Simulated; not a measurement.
Single-point calculation of Al16In8N25 (part 1 of 2)

Al16In8N25 (defect cell, 49 atoms in the cell), computed with DFT PBE, scalar-relativistic, plane waves, PAW, spin-polarised.

The structure derives from a Materials Project entry.

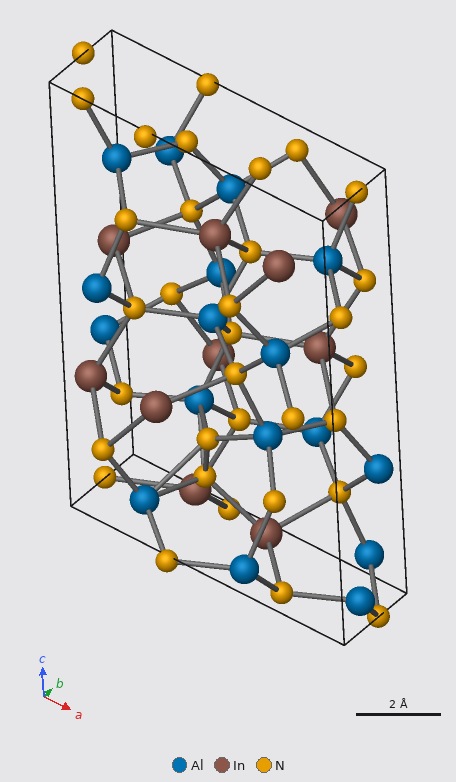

Figure 1. The structure as given in the input (ball-and-stick view of the cell of the calculation, seen slightly off an axis). An atom can appear more than once, as a periodic image.

The input
```yaml
crystal:
  lattice:
    - [4.880019, 2.805515, 5.199462]
    - [4.880019, -2.805515, -5.199462]
    - [-4.880019, 8.416545, -5.199462]
  atoms:
    - { symbol: Al, position: [0.7547503018, 0.1744937344, 0.5865534203] }
    - { symbol: Al, position: [0.4972435851, 0.6799456092, 0.8278679338] }
    - { symbol: Al, position: [0.236560823, 0.1682877469, 0.0725144131] }
    - { symbol: Al, position: [-0.0033308453, 0.6784724691, 0.3317191813] }
    - { symbol: Al, position: [0.1572293715, 0.3335365406, 0.8307027809] }
    - { symbol: Al, position: [0.4042267739, 0.8373668369, 0.5807070828] }
    - { symbol: Al, position: [0.6739582685, 0.32455766, 0.3469951729] }
    - { symbol: Al, position: [0.9074988824, 0.8344773303, 0.0808085887] }
    - { symbol: Al, position: [0.8695970719, 0.5836467711, 0.7930512945] }
    - { symbol: Al, position: [0.1186809878, 0.084770573, 0.5429079312] }
    - { symbol: Al, position: [0.3572599403, 0.592132127, 0.294814654] }
    - { symbol: Al, position: [0.6187279429, 0.0847994515, 0.0439877965] }
    - { symbol: Al, position: [0.2115237208, 0.9288363559, 0.793775341] }
    - { symbol: Al, position: [0.4635869226, 0.4307285851, 0.5425067441] }
    - { symbol: Al, position: [0.7109814541, 0.9279338779, 0.294398187] }
    - { symbol: Al, position: [0.9646376688, 0.4242719008, 0.0408033522] }
    - { symbol: In, position: [0.8270085017, 0.0008852211, 0.8373740024] }
    - { symbol: In, position: [0.0875917503, 0.5102014642, 0.5924800507] }
    - { symbol: In, position: [0.3349030719, 0.0179630405, 0.3418829008] }
    - { symbol: In, position: [0.6022257631, 0.5175136683, 0.0702032493], spin: 0.01 }
    - { symbol: In, position: [0.5303812812, 0.2572939575, 0.7817781694] }
    - { symbol: In, position: [0.0363399816, 0.2605109763, 0.2869500131] }
    - { symbol: In, position: [0.7793478269, 0.7574912944, 0.5368036063] }
    - { symbol: In, position: [0.2850882791, 0.756533036, 0.0404305869] }
    - { symbol: "N", position: [0.3478948156, 0.0094678707, 0.9843544898] }
    - { symbol: "N", position: [0.8488652205, 0.0085847044, 0.4839231804] }
    - { symbol: "N", position: [0.5980988123, 0.5121381261, 0.7330963521] }
    - { symbol: "N", position: [0.0878880826, 0.5096253725, 0.2315161962] }
    - { symbol: "N", position: [0.977549738, 0.6374898159, 0.9829956166] }
    - { symbol: "N", position: [0.2279590564, 0.1389116338, 0.7326633458] }
    - { symbol: "N", position: [0.4760907845, 0.6448854422, 0.4854052227], spin: 0.02 }
    - { symbol: "N", position: [0.731045029, 0.1391971287, 0.2339994334] }
    - { symbol: "N", position: [0.9552005724, 0.3886046362, 0.7102946528] }
    - { symbol: "N", position: [0.7007251588, 0.8864778824, 0.9602766103] }
    - { symbol: "N", position: [0.4398198578, 0.3605624431, 0.2586605426], spin: 0.2 }
    - { symbol: "N", position: [0.2014473246, 0.8897717128, 0.4579066384] }
    - { symbol: "N", position: [0.0624320142, 0.2487886948, 0.9508584199], spin: 0.03 }
    - { symbol: "N", position: [0.3224030045, 0.7627608229, 0.7083291032] }
    - { symbol: "N", position: [0.5811738311, 0.2578245851, 0.4714556489], spin: 0.01 }
    - { symbol: "N", position: [0.8252327992, 0.7634528789, 0.2104278208], spin: 0.01 }
    - { symbol: "N", position: [0.7038513307, 0.2920342176, 0.9911893912] }
    - { symbol: "N", position: [0.2029971161, 0.2997251537, 0.4972095108] }
    - { symbol: "N", position: [0.9518456365, 0.7972328133, 0.7465743776] }
    - { symbol: "N", position: [0.4512225655, 0.8092611865, 0.2529618238], spin: 0.02 }
    - { symbol: "N", position: [0.6237377415, 0.046443596, 0.670807016] }
    - { symbol: "N", position: [0.369266937, 0.5518121047, 0.9128435141] }
    - { symbol: "N", position: [0.1201301923, 0.0465500903, 0.1673978047], spin: 0.03 }
    - { symbol: "N", position: [0.8747713786, 0.5486796502, 0.4219265252], spin: 0.01 }
    - { symbol: "N", position: [0.4034694815, 0.430711923, 0.1500642176], spin: 0.19 }
magnetization:
  spin_polarized: true
basis:
  ecutwfc: 420
  fft_grid_basis: typed
kpoints:
  mp_grid: { grid: [2, 2, 2] }
hamiltonian:
  xc: pbe
  pseudopotentials: { kind: paw }
scf:
  occupations: { method: gaussian, width: 0.05 }
  n_extra_bands: 18
output:
  forces: true
  stress: false
  eigenvalues: true
  bader: false
  write_density: false
  volumetric_format: npy
  populations: true
  band_densities:
    - { e_range: [-0.86, -0.25] }
    - { e_range: [0.25, 0.86] }
    - { e_range: [0.23, 0.47] }
    - { e_range: [-0.7, -0.23] }
  dos:
    e_range: [-30, 8]
    de: 0.02
    method: { smearing: { sigma: 0.03, scheme: gaussian } }
    projected: { site_lists: { Al: [Al], In: [In], "N": ["N"] } }
checkpoint:
  read: start.run
  write: ck
  compress: false
  write_wavefunctions: false
  write_every: 100000
```

Run on 4 threads of Intel Xeon @ 2.50GHz (Skylake/Cascade Lake), 32 GiB of memory available, shared host.

Launched with:
```bash
dft run input.yaml --threads 4 --pin off --max-ram 10240MiB --backend cpu --events-out ev --progress --plain --runs-dir out
```

What the program printed
```
Warning: the band count 157 (scf.n_extra_bands) hosts the net moment |M| = 0.5300 μB (N_el = 277) but caps the reachable moment at 2·n_bands − N_el = 37.0000 μB, below the 188 bands that the automatic rule leaves for it — a moment growing past the seed, or the majority channel's smearing tail, pins there with fewer empty majority states than that count leaves; raise or omit scf.n_extra_bands unless the cap is intended
Warning: checkpoint.read: spin seed differs: saved ce2fd3ba5d44…, current 7bc106665b36…; the loaded state replaces the seed-built initial guess (but the starting_ns of a DFT+U solve that opens without the state's occupation matrices), so the run may converge into the producing seed's basin, or, where the symmetry group that follows from this deck's starting moments and starting_ns does not hold the saved magnetisation, lose that magnetisation at its first build. Where atoms have moved since the state was saved, this difference can also decide whether moments are moved with them. A self-consistent run of this deck without the state starts from its starting moments and, under a DFT+U term, its starting_ns
scf.n_extra_bands = 18 over 139 filled bands (N_el = 277.0): the run solves 157 bands
Engine: dft, x86_64-unknown-linux-gnu
Pseudopotentials: kind: paw
Pseudopotential: Al, paw, valence charge 3, recommended cutoff 420 eV (normal), Al.paw
Pseudopotential: In, paw, valence charge 13, recommended cutoff 420 eV (normal), In.paw
Pseudopotential: N, paw, valence charge 5, recommended cutoff 420 eV (normal), N.paw
Functional definition: PBE
  parameter kappa = 0.804
  parameter beta = 0.06672455060314922
  exchange = pbe_x(kappa = kappa, mu = beta*pi^2/3)
  correlation = pbe_c(beta = beta)
Crystal: 49 atoms, lattice volume = 569.485 Å³
Basis set: ecut = 420 eV, 11113 PW (Γ), exchange–correlation on 108×108×150 points (8 copies of the dense FFT grid, shifted against one another)
Bands: 157, of which v1, the nominal top of the filled ones, is band 139 counted from 1 (138 counted from 0)
Symmetry: 1 space group operations
Space group: P1 (ITA 1), of the structure as read, at distance tolerance 8.3e-5 Å
Magnetic group: BNS 1.1 (UNI 1), of the structure as read, at distance tolerance 8.3e-5 Å
k-points: 8
Non-local potential: Al, projectors of the file, l = 0: 2, l = 1: 2, l = 2: 1
Non-local potential: In, projectors of the file, l = 0: 2, l = 1: 2, l = 2: 2, l = 3: 2
Non-local potential: N, projectors of the file, l = 0: 2, l = 1: 2, l = 2: 1
PAW form: soft (Blöchl's): semilocal exchange-correlation on the pseudo side does not see the compensation charge
PAW one-centre angular grid: Al, 110 points (default); XC on 64 Gauss nodes
PAW one-centre angular grid: In, 590 points (default); XC on 64 Gauss nodes
PAW one-centre angular grid: N, 110 points (default); XC on 64 Gauss nodes
Initial density: read from a saved state, or passed on in memory by an earlier SCF of this step, an earlier step, the calling program or the single point that the run made first
Stability of the state it starts from, as read at its close in the collinear treatment: not read negative (Ritz values of 1 − χ₀K, real part plus size of imaginary part, from 0.80 to 0.81, by its mixing steps under no symmetry); its run was given moments
Starting moments: Σ|m| = 0.53 μB on 10 of 49 sites; this step starts from the density that it was given
Initial wavefunctions: pseudopotential atomic-orbital guess
Functional: x = pbe(κ = 0.804, μ = 0.2195149727645171), c = pbe(β = 0.06672455060314922)
iter 1 solved again at ethr=5.74e-8 eV; its pass at ethr=3.10e-3 eV (dr2=1.59e-4 eV) is discarded
SCF iter   1: F=—  HF=-63019.585167 eV  |F-HF|=—  |Δ(HF+E_count)|=         —  Δρ=5.16e-7 (↑4.89e-7 ↓5.16e-7)  dr2=4.29e-9  dr2_m=3.79e-10  M=1.000 μB ∫|m|=1.080 μB  β_m=0.30  ethr=5.74e-8  ⟨swp⟩=3.8  Hψ=18423  notcnv=0
eigensolver tolerance schedule: the retry pair's looser diagonalisation over-reported the residual by 37024.74 of it (diagonalisation noise at 2.18 of the residual, at the tolerance the schedule requests for it); recorded, not acted on — ethr = c·dr2/N_el stays at c = 1.0e-1
preconditioner: auto → Resta (q_TF=auto, 2.419 Å⁻¹)  ε∞=5.3  [insulator: Δε(μ)=0.529 eV  Ē_g=12.544 eV  σ=0.050 eV  W_gap=1.00  n_scr=134 (ndim 8)  ℏωp=25.9 eV  f_vac=0.000  D(μ)=0.00/eV (n_scr^D=0)  ε∞_Penn≈5.3]
spin=Collinear: Resta preconditioning applied to the charge; magnetization (m = ρ↑ − ρ↓) channel mixes plain (no charge-response kernel on spin).
SCF iter   2: F=—  HF=-63019.585616 eV  |F-HF|=—  |Δ(HF+E_count)|=   4.49e-4  Δρ=3.31e-7 (↑2.95e-7 ↓3.31e-7)  dr2=1.69e-9  dr2_m=2.14e-10  M=1.000 μB ∫|m|=1.080 μB  β_m=0.45  ethr=1.55e-12  ⟨swp⟩=7.9  Hψ=11449  notcnv=0
SCF iter   3: F=-63019.585616 eV  HF=-63019.585616 eV  |F-HF|=4.66e-10  |Δ(HF+E_count)|=  8.00e-10  Δρ=1.82e-7 (↑1.82e-7 ↓1.73e-7)  dr2=5.43e-10  dr2_m=7.17e-11  M=1.000 μB ∫|m|=1.080 μB  ethr=1.00e-12  ⟨swp⟩=1.0  Hψ=6792  notcnv=0
SCF 1 converged in 3 iterations: F = -63019.585616 eV  dr2 = 5.43e-10
  greatest PAW one-centre occupation: 0.985 electrons in one spin orbital (limit 2), on the In atom at site 16 (counted from 0), in its partial waves of l = 2
SCF converged after 3 iterations
Magnetization: 1.0000 μB (139.0000 up, 138.0000 down)
Absolute magnetization: 1.0823 μB (∫|ρ↑−ρ↓|, with the PAW one-centre terms)
Spin contamination: 0.0027 ħ² per cell (⟨S²⟩ above its minimum at these occupations)
Per-site moments (μB) at R_I (Å): [(-5.209721475241489e-5, 0.7620340614459069), (-9.368545642343581e-6, 0.7692001995156674), (0.004192560704151875, 0.772880791645159), (2.0805726444051084e-5, 0.77545295198369), (-6.1013436001147e-5, 0.775139376140528), (0.0010022224973733744, 0.7734476507468073), (0.002646141933580498, 0.7644951116631292), (0.0017955715014351128, 0.766853101918896), (9.945014892794272e-6, 0.7785514017195957), (2.9622372003488645e-6, 0.7753313524839595), (-0.00020249459673553677, 0.7731803750288341), (1.427781458954959e-5, 0.7780366895450062), (5.982222398711546e-5, 0.7786825515895257), (8.315115362371236e-5, 0.780190627837516), (6.068385481898233e-6, 0.7747273960493826), (-9.265906404007821e-5, 0.7791836799629117), (0.0022368595884833496, 0.8782516457082287), (0.00045096372007220556, 0.8871819736367419), (0.001849029914621544, 0.8903981813934125), (0.005410310169528532, 0.8556643796541543), (4.026630777993586e-5, 0.8891807481001922), (2.655449091740865e-5, 0.8854872401407798), (-6.812004895357403e-5, 0.8869834331188691), (0.00012926425775561845, 0.8948294190129493), (-0.00041428473210762773, 0.772880791645159), (0.0002460121196332325, 0.7753313524839595), (0.0002209575408754517, 0.7798119253803837), (-0.0011892132636082584, 0.7731803750288341), (0.00013497539570700288, 0.7792055226889335), (-3.637138824204353e-5, 0.7786825515895257), (0.015790924076054806, 0.7734476507468073), (0.001911756333483235, 0.771103108614405), (0.00047970525465248505, 0.7751098841257333), (0.000511246704304129, 0.7776757426643175), (0.20050797964348493, 0.5765948314862384), (0.0019598260591762984, 0.7774913474694634), (0.032799735727588354, 0.7737411304765606), (0.0014151858298534815, 0.7742538584352109), (0.005455521050286904, 0.7620340614459069), (0.010843009546588976, 0.777311981511038), (0.001053456539381541, 0.780763417101462), (-1.6656290428716342e-5, 0.7819317576705681), (0.0006445143828275394, 0.7785514017195957), (0.017684692672477156, 0.7747273960493826), (0.0036425118884613424, 0.7721259082293588), (-0.0004808430819902786, 0.7692001995156674), (0.030718945647016712, 0.766853101918896), (0.006451948355966996, 0.771473368461636), (0.19415394110937875, 0.5765948314862384)]
Free energy (F): -63019.585616 eV
Harris-Foulkes:  -63019.585616 eV  (|F-HF|=4.66e-10)
Internal energy: -63019.585616 eV  (E = F + TS)
E sigma→0 (E₀):  -63019.585616 eV
Fermi energy:    9.865357 eV
--- Per-component energies (eV) ---
  E_band       = 277.430991
  E_kinetic    = 5688.875982
  E_local      = -14881.017223  (includes V_loc(G=0)·N_el)
  E_nonlocal   = 4256.888339
  E_hartree    = 5714.715886
  E_xc         = -3889.854750
  E_vxc        = -3207.806617  (∫ρ·V_xc dr)
  E_paw        = -43932.586115  (= ΣΔE_a)
  E_vpaw       = -3008.943325  (= ΣTr[D̂ρ^β])
  E_aug_tail   = 0.002588  (compensation charges beyond the density's cutoff)
  E_ewald      = -15976.610323
  E_smearing   = -0.000000  (= −TS)
  E_closure    = 0.000000  (closes the sum)
  Σ components = -63019.585616   (vs F -63019.585616, Δ=0.00e0)
```

The run behind this (49 atoms in its input, 3 SCF iterations) took 31 s of wall time on 4 threads of Intel Xeon Platinum 8259CL (Skylake/Cascade Lake). The machine was shared with other jobs. The program was a development build.
